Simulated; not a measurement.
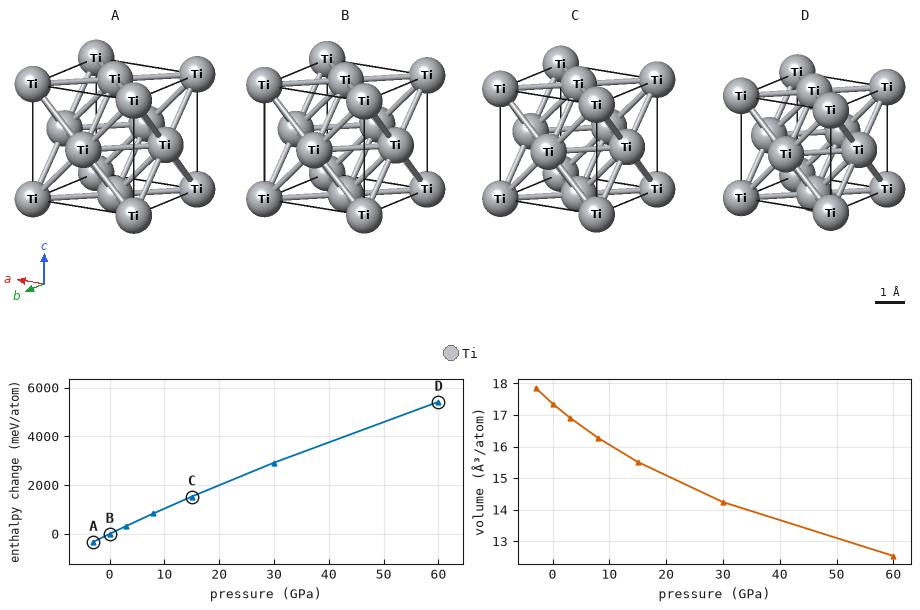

Members of a series of calculations on a crystal of Ti (set up in Fm-3m), marked on the first curve. A ball-and-stick model of the conventional cell (4 times the calculation's cell), seen from a free direction. Lengths and directions refer to the drawn axes.

These are results of an electronic-structure code, DFT r2SCAN, scalar-relativistic, plane waves, PAW, not measurements. (plane-wave cutoff 500 eV; occupations gaussian; smearing width 0.1 eV; no spin polarisation) The k-mesh is chosen for each cell (18×18×18, 20×20×20).

Question: How does the crystal respond to pressure?

Answer: The structure is relaxed at several pressures. A (pressure −3.0 GPa): enthalpy change −330 meV/atom, volume 17.86 Å³ per atom. B (pressure 0.0 GPa): enthalpy change 0.0 meV/atom, volume 17.36 Å³ per atom. C (pressure 15.0 GPa): enthalpy change 1533 meV/atom, volume 15.51 Å³ per atom. D (pressure 60.0 GPa): enthalpy change 5417 meV/atom, volume 12.54 Å³ per atom. The rest compares A with D. Cell: a = b = c 4.150 → 3.688 Å (−11.1 %). Volume −29.8 %. Some distances before and after: Ti–Ti 2.934 → 2.608 Å.

Time and hardware: 7 of the runs behind this took 5.8 to 28 s of wall time each (median 9.3 s), on one thread of Intel Xeon 6975P-C (Granite Rapids) or Intel Xeon Platinum 8259CL (Skylake/Cascade Lake). Among them: r2SCAN cell relaxation, 28 s. The hosts were shared, so the times are rough. The program was a development build.
